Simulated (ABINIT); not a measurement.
## Geometry relaxation of MgSe (part 2 of 2)

MgSe (4 atoms in the cell); Kohn-Sham DFT of a periodic cell, PBEsol, JTH PAW PBE v2.0, no spin polarisation (ABINIT 10.8.3); cutoff 517.02 eV, 7×7×4 k-mesh, fermi-dirac of 0.05 eV. The structure derives from a Materials Project entry.

Geometry of the input (Å; fractional positions):
```
4.2215  0.0000  0.0000
-2.1107  3.6559  0.0000
0.0000  0.0000  6.8167
Se 0.3333  0.6667  0.3767
Se 0.6667  0.3333  0.8767
Mg 0.3333  0.6667  0.9983
Mg 0.6667  0.3333  0.4983
```

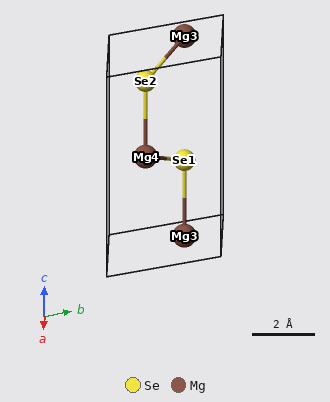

Fig. 1: The geometry at step 1 of the log (ball-and-stick view of the cell of the calculation, seen at an oblique angle; atoms are numbered from 1 in the order of the input).

What the program printed, continued
```
--- !ResultsGS
iteration_state: {dtset: 1, itime: 2, icycle: 1, }
comment   : Summary of ground state results
lattice_vectors:
- [  7.9759588,   0.0000000,   0.0000000, ]
- [ -3.9879794,   6.9073829,   0.0000000, ]
- [  0.0000000,   0.0000000,  12.8786929, ]
lattice_lengths: [   7.97596,    7.97596,   12.87869, ]
lattice_angles: [ 90.000,  90.000, 120.000, ] # degrees, (23, 13, 12)
lattice_volume:   7.0952585E+02
convergence: {deltae: -3.953E-11, res2:  1.365E-10, residm:  3.412E-06, diffor: null, }
etotal    :  -1.46220545E+02
entropy   :   0.00000000E+00
fermie    :   4.95023151E-02
cartesian_stress_tensor: # hartree/bohr^3
- [  5.09721177E-06,   7.88205707E-14,   0.00000000E+00, ]
- [  7.88205707E-14,   5.09721167E-06,   0.00000000E+00, ]
- [  0.00000000E+00,   0.00000000E+00,   7.00069078E-06, ]
pressure_GPa:  -1.6863E-01
xred      :
- [  3.3333E-01,   6.6667E-01,   3.7670E-01, Se]
- [  6.6667E-01,   3.3333E-01,   8.7670E-01, Se]
- [  3.3333E-01,   6.6667E-01,   9.9830E-01, Mg]
- [  6.6667E-01,   3.3333E-01,   4.9830E-01, Mg]
cartesian_forces: # hartree/bohr
- [ -4.21993971E-29,  -7.30914999E-29,   2.07875349E-04, ]
- [ -4.21993971E-29,   4.87276666E-30,   2.07875349E-04, ]
- [  5.90791560E-29,   2.43638333E-29,  -2.07875349E-04, ]
- [  2.53196383E-29,   4.38548999E-29,  -2.07875349E-04, ]
force_length_stats: {min:   2.07875349E-04, max:   2.07875349E-04, mean:   2.07875349E-04, }
...

 Integrated electronic density in atomic spheres:
 ------------------------------------------------
 Atom  Sphere_radius  Integrated_density
    1        2.21132          4.04776695
    2        2.21132          4.04776695
    3        1.90158          8.21085303
    4        1.90158          8.21085303

---OUTPUT-----------------------------------------------------------------------

 Cartesian coordinates (xcart) [bohr]
 -6.66548293589105E-11  4.60492196005488E+00  4.85146533023061E+00
  3.98797939978089E+00  2.30246098002744E+00  1.12908117838564E+01
 -6.66548293589105E-11  4.60492196005488E+00  1.28567374172403E+01
  3.98797939978089E+00  2.30246098002744E+00  6.41739096361452E+00
 Reduced coordinates (xred)
  3.33333333333333E-01  6.66666666666667E-01  3.76704791795983E-01
  6.66666666666667E-01  3.33333333333333E-01  8.76704791795983E-01
  3.33333333333333E-01  6.66666666666667E-01  9.98295208204017E-01
  6.66666666666667E-01  3.33333333333333E-01  4.98295208204017E-01
 Cartesian forces (fcart) [Ha/bohr]; max,rms= 2.07875E-04 1.20017E-04 (free atoms)
 -4.21993971320387E-29 -7.30914998813791E-29  2.07875349299025E-04
 -4.21993971320387E-29  4.87276665810709E-30  2.07875349299025E-04
  5.90791559848541E-29  2.43638332944446E-29 -2.07875349299025E-04
  2.53196382792232E-29  4.38548999288275E-29 -2.07875349299025E-04
 Gradient of E wrt nuclear positions in reduced coordinates (gred)
  3.36580652894298E-28  3.36580652894298E-28 -2.67716278660979E-03
  3.36580652894298E-28 -2.01948391736579E-28 -2.67716278660979E-03
 -4.71212914052018E-28  6.73161305788596E-29  2.67716278660979E-03
 -2.01948391736579E-28 -2.01948391736579E-28  2.67716278660979E-03
 Scale of Primitive Cell (acell) [bohr]
  7.97595879962843E+00  7.97595879973563E+00  1.28786929072516E+01
 Real space primitive translations (rprimd) [bohr]
  7.97595879962843E+00  0.00000000000000E+00  0.00000000000000E+00
 -3.98797939991419E+00  6.90738294008231E+00  0.00000000000000E+00
  0.00000000000000E+00  0.00000000000000E+00  1.28786929072516E+01
 Unitary Cell Volume (ucvol) [Bohr^3]=  7.09525850791317E+02
 Angles (23,13,12)= [degrees]
  9.00000000000000E+01  9.00000000000000E+01  1.20000000000385E+02
 Lengths [Bohr]
  7.97595879962843E+00  7.97595879973563E+00  1.28786929072516E+01
 Stress tensor in cartesian coordinates (strten) [Ha/bohr^3]
  5.09721177383449E-06  7.88205706829990E-14  0.00000000000000E+00
  7.88205706829990E-14  5.09721166967476E-06  0.00000000000000E+00
  0.00000000000000E+00  0.00000000000000E+00  7.00069077827058E-06
 Total energy (etotal) [Ha]= -1.46220545281973E+02

 Difference of energy with previous step (new-old):
           Absolute (Ha)=-3.13747E-06
           Relative     =-2.14571E-08

--- Iteration: ( 3/60) Internal Cycle: (1/1)
--------------------------------------------------------------------------------

---SELF-CONSISTENT-FIELD CONVERGENCE--------------------------------------------

--- !BeginCycle
iteration_state: {dtset: 1, itime: 3, icycle: 1, }
solver: {iscf: 17, nstep: 100, nline: 4, wfoptalg: 10, }
tolerances: {tolvrs: 1.00E-09, }
...

     iter   Etot(hartree)      deltaE(h)  residm     nres2
 ETOT  1  -146.22088865137    -1.462E+02 2.194E-02 4.453E-02
 ETOT  2  -146.22060299600     2.857E-04 4.796E-05 6.863E-03
 ETOT  3  -146.22056156120     4.143E-05 9.337E-07 1.217E-03
 ETOT  4  -146.22055453405     7.027E-06 9.350E-07 8.295E-05
 ETOT  5  -146.22055500869    -4.746E-07 3.109E-07 1.297E-05
 ETOT  6  -146.22055529196    -2.833E-07 4.432E-07 7.721E-07
 ETOT  7  -146.22055531767    -2.571E-08 2.097E-07 4.371E-08
 ETOT  8  -146.22055531923    -1.562E-09 3.085E-07 5.626E-09
 ETOT  9  -146.22055531937    -1.452E-10 1.542E-07 4.901E-10

 At SCF step    9       nres2   =  4.90E-10 < tolvrs=  1.00E-09 =>converged.

 Cartesian components of stress tensor (hartree/bohr^3)
  sigma(1 1)= -1.45935207E-06  sigma(3 2)=  0.00000000E+00
  sigma(2 2)= -1.45935218E-06  sigma(3 1)=  0.00000000E+00
  sigma(3 3)=  1.35770670E-06  sigma(2 1)=  7.93419548E-14

--- !ResultsGS
iteration_state: {dtset: 1, itime: 3, icycle: 1, }
comment   : Summary of ground state results
lattice_vectors:
- [  7.9667604,   0.0000000,   0.0000000, ]
- [ -3.9833802,   6.8994169,   0.0000000, ]
- [  0.0000000,   0.0000000,  12.8583051, ]
lattice_lengths: [   7.96676,    7.96676,   12.85831, ]
lattice_angles: [ 90.000,  90.000, 120.000, ] # degrees, (23, 13, 12)
lattice_volume:   7.0676962E+02
convergence: {deltae: -1.452E-10, res2:  4.901E-10, residm:  1.542E-07, diffor: null, }
etotal    :  -1.46220555E+02
entropy   :   0.00000000E+00
fermie    :   5.05729325E-02
cartesian_stress_tensor: # hartree/bohr^3
- [ -1.45935207E-06,   7.93419548E-14,   0.00000000E+00, ]
- [  7.93419548E-14,  -1.45935218E-06,   0.00000000E+00, ]
- [  0.00000000E+00,   0.00000000E+00,   1.35770670E-06, ]
pressure_GPa:   1.5309E-02
xred      :
- [  3.3333E-01,   6.6667E-01,   3.7683E-01, Se]
- [  6.6667E-01,   3.3333E-01,   8.7683E-01, Se]
- [  3.3333E-01,   6.6667E-01,   9.9817E-01, Mg]
- [  6.6667E-01,   3.3333E-01,   4.9817E-01, Mg]
cartesian_forces: # hartree/bohr
- [  7.60466166E-29,   2.09770887E-28,   1.22659034E-04, ]
- [ -5.91473685E-29,   5.36623201E-29,   1.22659034E-04, ]
- [ -2.53488722E-29,  -1.21959818E-28,  -1.22659034E-04, ]
- [  8.44962407E-30,  -1.41473389E-28,  -1.22659034E-04, ]
force_length_stats: {min:   1.22659034E-04, max:   1.22659034E-04, mean:   1.22659034E-04, }
...

 Integrated electronic density in atomic spheres:
 ------------------------------------------------
 Atom  Sphere_radius  Integrated_density
    1        2.21132          4.05326705
    2        2.21132          4.05326705
    3        1.90158          8.21307441
    4        1.90158          8.21307441

---OUTPUT-----------------------------------------------------------------------

 Cartesian coordinates (xcart) [bohr]
 -6.65793340230317E-11  4.59961127019034E+00  4.84534853015009E+00
  3.98338020744665E+00  2.29980563509517E+00  1.12745011006632E+01
 -6.65793340230317E-11  4.59961127019034E+00  1.28348210387610E+01
  3.98338020744665E+00  2.29980563509517E+00  6.40566846824789E+00
 Reduced coordinates (xred)
  3.33333333333333E-01  6.66666666666667E-01  3.76826376183150E-01
  6.66666666666667E-01  3.33333333333333E-01  8.76826376183150E-01
  3.33333333333333E-01  6.66666666666667E-01  9.98173623816850E-01
  6.66666666666667E-01  3.33333333333333E-01  4.98173623816850E-01
 Cartesian forces (fcart) [Ha/bohr]; max,rms= 1.22659E-04 7.08172E-05 (free atoms)
  7.60466166488562E-29  2.09770887499831E-28  1.22659034408098E-04
 -5.91473685046660E-29  5.36623200569586E-29  1.22659034408098E-04
 -2.53488722162854E-29 -1.21959818313582E-28 -1.22659034408098E-04
  8.44962407209514E-30 -1.41473389243207E-28 -1.22659034408098E-04
 Gradient of E wrt nuclear positions in reduced coordinates (gred)
 -6.05845175209737E-28 -1.14437421984061E-27 -1.57718729272296E-03
  4.71212914052018E-28 -6.05845175209737E-28 -1.57718729272296E-03
  2.01948391736579E-28  7.40477436367457E-28  1.57718729272296E-03
 -6.73161305788597E-29  1.00974195868289E-27  1.57718729272296E-03
 Scale of Primitive Cell (acell) [bohr]
  7.96676041495988E+00  7.96676041506696E+00  1.28583051410263E+01
 Real space primitive translations (rprimd) [bohr]
  7.96676041495988E+00  0.00000000000000E+00  0.00000000000000E+00
 -3.98338020757981E+00  6.89941690528550E+00  0.00000000000000E+00
  0.00000000000000E+00  0.00000000000000E+00  1.28583051410263E+01
 Unitary Cell Volume (ucvol) [Bohr^3]=  7.06769619506238E+02
 Angles (23,13,12)= [degrees]
  9.00000000000000E+01  9.00000000000000E+01  1.20000000000385E+02
 Lengths [Bohr]
  7.96676041495988E+00  7.96676041506696E+00  1.28583051410263E+01
 Stress tensor in cartesian coordinates (strten) [Ha/bohr^3]
 -1.45935207023981E-06  7.93419547853091E-14  0.00000000000000E+00
  7.93419547853091E-14 -1.45935217508737E-06  0.00000000000000E+00
  0.00000000000000E+00  0.00000000000000E+00  1.35770669700778E-06
 Total energy (etotal) [Ha]= -1.46220555319373E+02

 Difference of energy with previous step (new-old):
           Absolute (Ha)=-1.00374E-05
           Relative     =-6.86456E-08

 At Broyd/MD step   3, gradients are converged :
  max grad (force/stress) = 1.4594E-04 < tolmxf= 2.0000E-04 ha/bohr (free atoms)

================================================================================

 ----iterations are completed or convergence reached----

 Mean square residual over all n,k,spin=   46.633E-11; max=  15.418E-08
 reduced coordinates (array xred) for    4 atoms
       0.333333333333      0.666666666667      0.376826376183
       0.666666666667      0.333333333333      0.876826376183
       0.333333333333      0.666666666667      0.998173623817
       0.666666666667      0.333333333333      0.498173623817
 rms dE/dt=  9.3016E-04; max dE/dt=  1.2484E-03; dE/dt below (all hartree)
    1       0.000000000000     -0.000000000000     -0.001905949211
    2       0.000000000000      0.000000000000     -0.001905949211
    3       0.000000000000      0.000000000000      0.001248425375
    4       0.000000000000      0.000000000000      0.001248425375

 cartesian coordinates (angstrom) at end:
    1     -0.00000000003523     2.43400946154607     2.56404801929830
    2      2.10791402671280     1.21700473077303     5.96620904272422
    3     -0.00000000003523     2.43400946154607     6.79189479512300
    4      2.10791402671280     1.21700473077303     3.38973377169707

 cartesian forces (hartree/bohr) at end:
    1      0.00000000000000     0.00000000000000     0.00012265903441
    2     -0.00000000000000     0.00000000000000     0.00012265903441
    3     -0.00000000000000    -0.00000000000000    -0.00012265903441
    4      0.00000000000000    -0.00000000000000    -0.00012265903441
 frms,max,avg= 7.0817227E-05 1.2265903E-04   0.000E+00  0.000E+00  2.557E-05 h/b

 cartesian forces (eV/Angstrom) at end:
    1      0.00000000000000     0.00000000000000     0.00630738114819
    2     -0.00000000000000     0.00000000000000     0.00630738114819
    3     -0.00000000000000    -0.00000000000000    -0.00630738114819
    4      0.00000000000000    -0.00000000000000    -0.00630738114819
 frms,max,avg= 3.6415682E-03 6.3073811E-03   0.000E+00  0.000E+00  1.315E-03 e/A
 length scales=  7.966760414960  7.966760415067 12.858305141026 bohr
              =  4.215828053461  4.215828053517  6.804322046852 angstroms
 Fermi (or HOMO) energy (eV) =   1.37616   Average Vxc (eV)=  -8.44777
 Eigenvalues (   eV  ) for nkpt=  24  k points:
 kpt#   1, nband= 20, wtk=  0.00510, kpt=  0.0000  0.0000  0.0000 (reduced coord)
 -73.90168  -73.90165  -40.84687  -40.84559  -40.84399  -40.84399  -40.84380  -40.84380
 -11.60497  -11.01293   -3.20376   -0.40843   -0.40843    0.03548    0.03548    0.10175
   2.64135    3.93744    6.84204    6.84204
 prteigrs : prtvol=0 or 1, do not print more k-points.

--- !EnergyTerms
iteration_state     : {dtset: 1, itime: 3, icycle: 1, }
comment             : Components of total free energy in Hartree
kinetic             :  1.38431347625427E+01
hartree             :  3.88742099387469E+01
xc                  : -1.49172157436544E+01
Ewald energy        : -6.40410381414515E+01
psp_core            :  3.87516970133923E+00
local_psp           : -1.12354222762338E+02
PAW spherical_terms : -1.15005923929367E+01
internal            : -1.46220554637752E+02
'-kT*entropy'       : -1.65361970380914E-14
total_energy        : -1.46220554637752E+02
total_energy_eV     : -3.97886398934945E+03
...

--- !EnergyTermsDC
iteration_state     : {dtset: 1, itime: 3, icycle: 1, }
comment             : '"Double-counting" decomposition of free energy'
band_energy         : -3.11260385443962E+01
Ewald energy        : -6.40410381414515E+01
psp_core            :  3.87516970133923E+00
xc_dc               : -4.34612043537846E+01
PAW spherical_terms : -1.14674439810802E+01
internal            : -1.46220555319373E+02
'-kT*entropy'       : -1.65361970380914E-14
total_energy_dc     : -1.46220555319373E+02
total_energy_dc_eV  : -3.97886400789730E+03
...

--- !EnergyTermsWithPAWCore
iteration_state     : {dtset: 1, itime: 3, icycle: 1, }
comment             : 'Components of total free energy, including PAW core contributions'
Total energy        : -5.25687498910958E+03
Total energy DC     : -5.25687498979120E+03
Total energy (eV)   : -1.43046855775498E+05
Total energy DC (eV): -1.43046855794046E+05
...

 rms coord change=  8.0030E-05   atom, delta coord (reduced):
     1        0.000000000000      0.000000000000      0.000138616183
     2        0.000000000000      0.000000000000      0.000138616183
     3        0.000000000000      0.000000000000     -0.000138616183
     4        0.000000000000      0.000000000000     -0.000138616183

 Cartesian components of stress tensor (hartree/bohr^3)
  sigma(1 1)= -1.45935207E-06  sigma(3 2)=  0.00000000E+00
  sigma(2 2)= -1.45935218E-06  sigma(3 1)=  0.00000000E+00
  sigma(3 3)=  1.35770670E-06  sigma(2 1)=  7.93419548E-14

-Cartesian components of stress tensor (GPa)         [Pressure=  1.5309E-02 GPa]
- sigma(1 1)= -4.29356203E-02  sigma(3 2)=  0.00000000E+00
- sigma(2 2)= -4.29356233E-02  sigma(3 1)=  0.00000000E+00
- sigma(3 3)=  3.99451101E-02  sigma(2 1)=  2.33432090E-09

== END DATASET(S) ==============================================================
================================================================================

 -outvars: echo values of variables after computation  --------
            acell      7.9667604150E+00  7.9667604151E+00  1.2858305141E+01 Bohr
           etotal     -1.4622055532E+02
            fcart      7.6046616649E-29  2.0977088750E-28  1.2265903441E-04
                      -5.9147368505E-29  5.3662320057E-29  1.2265903441E-04
                      -2.5348872216E-29 -1.2195981831E-28 -1.2265903441E-04
                       8.4496240721E-30 -1.4147338924E-28 -1.2265903441E-04
            rprim      1.0000000000E+00  0.0000000000E+00  0.0000000000E+00
                      -5.0000000001E-01  8.6602540378E-01  0.0000000000E+00
                       0.0000000000E+00  0.0000000000E+00  1.0000000000E+00
           strten     -1.4593520702E-06 -1.4593521751E-06  1.3577066970E-06
                       0.0000000000E+00  0.0000000000E+00  7.9341954785E-14
           xangst     -3.5232266258E-11  2.4340094615E+00  2.5640480193E+00
                       2.1079140267E+00  1.2170047308E+00  5.9662090427E+00
                      -3.5232266258E-11  2.4340094615E+00  6.7918947951E+00
                       2.1079140267E+00  1.2170047308E+00  3.3897337717E+00
             xred      3.3333333333E-01  6.6666666667E-01  3.7682637618E-01
                       6.6666666667E-01  3.3333333333E-01  8.7682637618E-01
                       3.3333333333E-01  6.6666666667E-01  9.9817362382E-01
                       6.6666666667E-01  3.3333333333E-01  4.9817362382E-01
 Calculation completed.
```

Trajectory as extended XYZ (Å, eV, eV/Å), 3 frames, from step=0 to step=2
```
4
Lattice="4.2215 0.0000 0.0000 -2.1107 3.6559 0.0000 0.0000 0.0000 6.8167" Properties=species:S:1:pos:R:3:forces:R:3 step=0 energy=-3978.86365
Se    0.0000    2.4373    2.5678    0.0000   0.0000   0.0113
Se    2.1107    1.2186    5.9761    0.0000   0.0000   0.0113
Mg    0.0000    2.4373    6.8052    0.0000   0.0000  -0.0113
Mg    2.1107    1.2186    3.3969    0.0000   0.0000  -0.0113
4
Lattice="4.2207 0.0000 0.0000 -2.1103 3.6552 0.0000 0.0000 0.0000 6.8151" Properties=species:S:1:pos:R:3:forces:R:3 step=1 energy=-3978.86373
Se    0.0000    2.4368    2.5673    0.0000   0.0000   0.0107
Se    2.1103    1.2184    5.9748    0.0000   0.0000   0.0107
Mg    0.0000    2.4368    6.8035    0.0000   0.0000  -0.0107
Mg    2.1103    1.2184    3.3959    0.0000   0.0000  -0.0107
4
Lattice="4.2158 0.0000 0.0000 -2.1079 3.6510 0.0000 0.0000 0.0000 6.8043" Properties=species:S:1:pos:R:3:forces:R:3 step=2 energy=-3978.86401
Se    0.0000    2.4340    2.5640    0.0000   0.0000   0.0063
Se    2.1079    1.2170    5.9662    0.0000   0.0000   0.0063
Mg    0.0000    2.4340    6.7919    0.0000   0.0000  -0.0063
Mg    2.1079    1.2170    3.3897    0.0000   0.0000  -0.0063
```

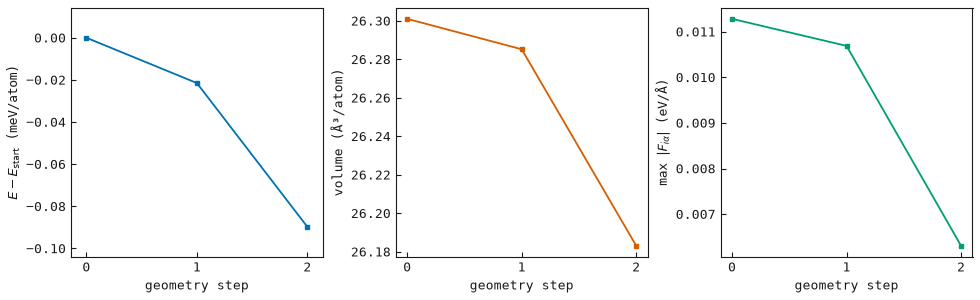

Fig. 2: Progress of the relaxation, step by step (steps are counted from 0). After 2 geometry steps the energy has fallen by 0.1 meV per atom. Largest force component: 0.011 eV/Å at the start, 0.0063 eV/Å at the end. The atoms keep their places relative to the cell (all moves are under 0.005 Å). Cell: a = b 4.221 → 4.216 Å (−0.1 %), c 6.817 → 6.804 Å (−0.2 %). Volume −0.4 %. Among the contacts that change: Se1–Mg4 2.574 → 2.570 Å. The space group stays P6_3mc (No. 186). (Atoms are counted from 1 in the order of the input.)

The PBEsol cell relaxation behind this (4 atoms in its input) took 2.3 min (wall time) on one thread of Arm Neoverse V2. The command was `abinit run.abi > log 2>&1`. The host was shared, so the time is rough.
